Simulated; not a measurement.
# Os: a changed input and its effect

System: Os (P6₃/mmc, 2 atoms in the cell).
Method of run A: Kohn-Sham DFT of a periodic cell, RPBE with D4, all-electron LAPW, scalar-relativistic, no spin polarisation.

The structure derives from an entry of the Crystallography Open Database. Text and figures count atoms from 1; the logs count them from 0 in places.

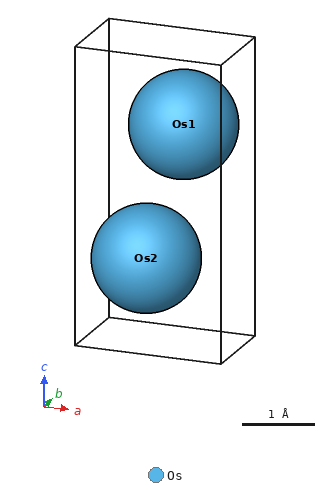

The input geometry (spheres-only view of the cell of the calculation, seen slightly off an axis; atoms are numbered from 1 in the order of the input).

## Input file, run A
```yaml
crystal:
  lattice:
    - [2.6782863798, 0.0, 0.0]
    - [-1.3391431899, 2.3194640436, 0.0]
    - [0.0, 0.0, 4.2315181138]
  atoms:
    - { symbol: Os, position: [0.6666666667, 0.3333333333, 0.75] }
    - { symbol: Os, position: [0.3333333333, 0.6666666667, 0.25] }
kpoints:
  mp_grid: { grid: [11, 11, 6] }
scf:
  occupations: { method: fermi_dirac, width: 0.05 }
hamiltonian:
  xc: rpbe
  dispersion: d4
  pseudopotentials: { kind: all_electron, lapw: { basis_error: 0.001 } }
output:
  forces: true
  stress: true
  eigenvalues: true
```

Launched with:
```bash
dft run input.yaml --threads 1 --pin off --max-ram 3072MiB --backend cpu --events-out ev --progress --plain --runs-dir out
```

Hardware: 1 thread of Intel Xeon (Sapphire Rapids), 176 GiB of memory available, shared host.

## Output, shortened to warnings, some set-up lines, iterations and results (run A)
```
Basis set: ecut = 310.90096795271694 eV, 313 PW (Γ), exchange–correlation at level 2
Symmetry: 24 space group operations
k-points: 64 of 726
Initial density: superposition of atomic densities (chi_scale 0.1, normalization cell)
[...]
SCF iter   1: F=—  HF=-938880.733632 eV  |F-HF|=—  |Δ(HF+E_count)|=         —  Δρ=2.96e-2  dr2=9.39e-2  ethr=1.02e-4  ⟨swp⟩=3.0  Hψ=22205  notcnv=0
SCF iter   2: F=—  HF=-938880.476722 eV  |F-HF|=—  |Δ(HF+E_count)|=   2.57e-1  Δρ=1.34e-2  dr2=2.44e-2  ethr=1.02e-4  ⟨swp⟩=2.0  Hψ=11010  notcnv=0
SCF iter   3: F=—  HF=-938880.467113 eV  |F-HF|=—  |Δ(HF+E_count)|=   9.61e-3  Δρ=8.68e-3  dr2=1.20e-2  ethr=2.65e-5  ⟨swp⟩=2.0  Hψ=10388  notcnv=0
SCF iter   4: F=—  HF=-938880.466340 eV  |F-HF|=—  |Δ(HF+E_count)|=   7.73e-4  Δρ=4.69e-3  dr2=4.30e-3  ethr=1.31e-5  ⟨swp⟩=2.0  Hψ=10388  notcnv=0
SCF iter   5: F=—  HF=-938880.466716 eV  |F-HF|=—  |Δ(HF+E_count)|=   3.75e-4  Δρ=1.24e-3  dr2=3.61e-4  ethr=3.94e-7  ⟨swp⟩=2.0  Hψ=17678  notcnv=0
SCF iter   6: F=—  HF=-938880.466744 eV  |F-HF|=—  |Δ(HF+E_count)|=   2.84e-5  Δρ=2.67e-4  dr2=1.18e-5  ethr=3.93e-7  ⟨swp⟩=2.0  Hψ=10387  notcnv=0
SCF iter   7: F=—  HF=-938880.466745 eV  |F-HF|=—  |Δ(HF+E_count)|=   1.08e-6  Δρ=6.45e-5  dr2=1.03e-6  ethr=1.28e-8  ⟨swp⟩=2.0  Hψ=10387  notcnv=0
SCF iter   8: F=-938880.466745 eV  HF=-938880.466745 eV  |F-HF|=1.80e-8  |Δ(HF+E_count)|=   1.12e-7  Δρ=1.80e-5  dr2=7.92e-8  ethr=1.12e-9  ⟨swp⟩=2.0  Hψ=10387  notcnv=0
SCF 1 converged in 8 iterations: F = -938880.466745 eV  dr2 = 7.92e-8
SCF converged after 8 iterations
Free energy (F): -938880.466745 eV
Harris-Foulkes:  -938880.466745 eV  (|F-HF|=1.80e-8)
Internal energy: -938880.454813 eV  (E = F + TS)
E sigma→0 (E₀):  -938880.460779 eV
Entropy (-TS):   -0.011931 eV (-5.966 meV/atom)
Fermi energy:    35.184286 eV
--- Per-component energies (eV) ---
  E_band       = -9991.639199
  E_kinetic    = 1058693.934809
  E_xc         = -18548.312204
  E_electrostatic = -1979023.442859  (all electrons and nuclei)
  E_disp       = -2.634559  (pairwise vdW)
  E_smearing   = -0.011931  (= −TS)
  E_closure    = 0.000000  (closes the sum)
  E_atoms      = -938857.380227  (free atoms, spherical and without spin; not in F)
  Σ components = -938880.466745   (vs F -938880.466745, Δ=0.00e0)
  Basis errors (estimates in eV, not in F): energy 2.2e-4 per atom: plane waves 2.0e-4 (1.0e-4 summed), levels above the bands 1.9e-155, relativity 2.0e-7, radial functions 2.4e-5, core shells 2.4e-8; eigenvalues (radial functions only) 2.6e-6; not estimated: angular momenta, meshes, grids; target …
--- Forces (eV/Å), atoms counted from 1 ---
  atom   1  Os     0.00000000    -0.00000000     0.00000000
  atom   2  Os    -0.00000000     0.00000000     0.00000000
  max |Σ_I F_I| component: 0.00e0 eV/Å
--- Stress (GPa, compression-positive) ---
       28.224836      -0.000000       0.000000
        0.000000      28.224836       0.000000
        0.000000       0.000000      30.848329
  P = ⅓ Tr σ = 29.0993 GPa (290.993 kbar)
```

The input of run B differs as follows (lines with − go, lines with + come):
```diff
-    - [2.6782863798, 0.0, 0.0]
-    - [-1.3391431899, 2.3194640436, 0.0]
-    - [0.0, 0.0, 4.2315181138]
+    - [2.7341, 0.0, 0.0]
+    - [-1.36705, 2.3678000565, 0.0]
+    - [0.0, 0.0, 4.3197]
```

How does run B compare with run A?

With the same functional and potentials, run B lies 69.5 meV per atom lower. The pressure goes from 29.10 to −0.82 GPa. The volume per atom goes from 13.14 to 13.98 Å³. The cell is scaled evenly with the atoms at fixed fractional positions, so −ΔP/Δ ln V estimates the bulk modulus midway between the two volumes: about 480 GPa. The number of SCF iterations is the same.

## Output, shortened to warnings, some set-up lines, iterations and results (run B)
```
Basis set: ecut = 294.96665282273756 eV, 313 PW (Γ), exchange–correlation at level 2
Symmetry: 24 space group operations
k-points: 64 of 726
Initial density: superposition of atomic densities (chi_scale 0.1, normalization cell)
[...]
SCF iter   1: F=—  HF=-938880.896309 eV  |F-HF|=—  |Δ(HF+E_count)|=         —  Δρ=2.88e-2  dr2=9.91e-2  ethr=1.23e-4  ⟨swp⟩=3.0  Hψ=19537  notcnv=0
SCF iter   2: F=—  HF=-938880.615562 eV  |F-HF|=—  |Δ(HF+E_count)|=   2.81e-1  Δρ=1.23e-2  dr2=2.31e-2  ethr=1.23e-4  ⟨swp⟩=2.2  Hψ=9489  notcnv=0
SCF iter   3: F=—  HF=-938880.605690 eV  |F-HF|=—  |Δ(HF+E_count)|=   9.87e-3  Δρ=8.24e-3  dr2=1.20e-2  ethr=2.89e-5  ⟨swp⟩=2.0  Hψ=8981  notcnv=0
SCF iter   4: F=—  HF=-938880.605247 eV  |F-HF|=—  |Δ(HF+E_count)|=   4.43e-4  Δρ=4.41e-3  dr2=4.22e-3  ethr=1.50e-5  ⟨swp⟩=2.0  Hψ=8981  notcnv=0
SCF iter   5: F=—  HF=-938880.605688 eV  |F-HF|=—  |Δ(HF+E_count)|=   4.41e-4  Δρ=1.19e-3  dr2=3.71e-4  ethr=4.64e-7  ⟨swp⟩=2.0  Hψ=15274  notcnv=0
SCF iter   6: F=—  HF=-938880.605725 eV  |F-HF|=—  |Δ(HF+E_count)|=   3.71e-5  Δρ=2.48e-4  dr2=1.13e-5  ethr=4.63e-7  ⟨swp⟩=2.0  Hψ=8981  notcnv=0
SCF iter   7: F=—  HF=-938880.605726 eV  |F-HF|=—  |Δ(HF+E_count)|=   1.02e-6  Δρ=5.98e-5  dr2=9.64e-7  ethr=1.42e-8  ⟨swp⟩=2.0  Hψ=8981  notcnv=0
SCF iter   8: F=-938880.605726 eV  HF=-938880.605726 eV  |F-HF|=1.84e-8  |Δ(HF+E_count)|=   8.63e-8  Δρ=1.61e-5  dr2=7.12e-8  ethr=1.20e-9  ⟨swp⟩=2.0  Hψ=8981  notcnv=0
SCF 1 converged in 8 iterations: F = -938880.605726 eV  dr2 = 7.12e-8
SCF converged after 8 iterations
Free energy (F): -938880.605726 eV
Harris-Foulkes:  -938880.605726 eV  (|F-HF|=1.84e-8)
Internal energy: -938880.592563 eV  (E = F + TS)
E sigma→0 (E₀):  -938880.599144 eV
Entropy (-TS):   -0.013164 eV (-6.582 meV/atom)
Fermi energy:    32.781157 eV
--- Per-component energies (eV) ---
  E_band       = -5007.007648
  E_kinetic    = 1058678.461637
  E_xc         = -18545.518275
  E_electrostatic = -1979011.053956  (all electrons and nuclei)
  E_disp       = -2.481968  (pairwise vdW)
  E_smearing   = -0.013164  (= −TS)
  E_closure    = 0.000000  (closes the sum)
  E_atoms      = -938857.380227  (free atoms, spherical and without spin; not in F)
  Σ components = -938880.605726   (vs F -938880.605726, Δ=0.00e0)
  Basis errors (estimates in eV, not in F): energy 2.3e-4 per atom: plane waves 2.0e-4 (1.0e-4 summed), levels above the bands 5.2e-117, relativity 2.0e-7, radial functions 2.9e-5, core shells 1.2e-6; eigenvalues (radial functions only) 3.9e-6; not estimated: angular momenta, meshes, grids; target …
--- Forces (eV/Å), atoms counted from 1 ---
  atom   1  Os     0.00000000     0.00000000     0.00000000
  atom   2  Os     0.00000000    -0.00000000     0.00000000
  max |Σ_I F_I| component: 3.70e-17 eV/Å
--- Stress (GPa, compression-positive) ---
       -0.997937       0.000000       0.000000
        0.000000      -0.997937      -0.000000
        0.000000      -0.000000      -0.468675
  P = ⅓ Tr σ = -0.8215 GPa (-8.215 kbar)
```

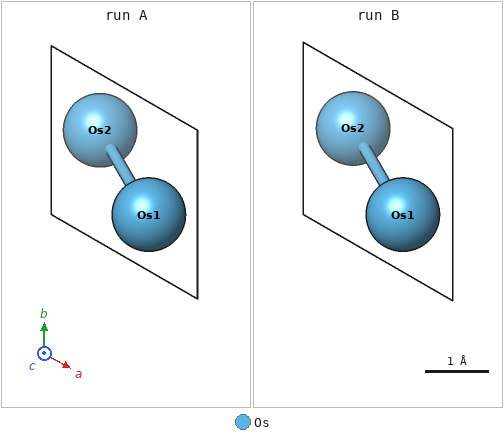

The two input geometries at one scale (ball-and-stick view of the cell of the calculation, along the c axis). The atoms keep their places relative to the cell (all moves are under 0.005 Å). The drawn cell changes as follows: a = b 2.678 → 2.734 Å (+2.1 %), c 4.232 → 4.320 Å (+2.1 %); the volume changes by +6.4 %. Among the contacts that change: Os1–Os1 2.678 → 2.734 Å, Os1–Os2 2.621 → 2.675 Å.

## The two runs side by side

```csv
quantity,run A,run B
outcome,converged,converged
free energy per atom (eV),−469440.2334,−469440.3029
"energy per atom, smearing taken to zero (eV)",−469440.2304,−469440.2996
gap on the mesh (eV),0.00,0.00
pressure (GPa),29.10,−0.82
volume per atom (Å³),13.14,13.98
largest force (eV/Å),0.000,0.000
SCF iterations,8,8
irreducible k-points,64,64
plane waves at Γ,313,313
wall time (shared host),25 s,23 s
```

For both runs: Spin–orbit coupling is left out, which matters for Os. For run A: The cell is under a pressure of 29 GPa at this level, so it is not at its volume of zero pressure.
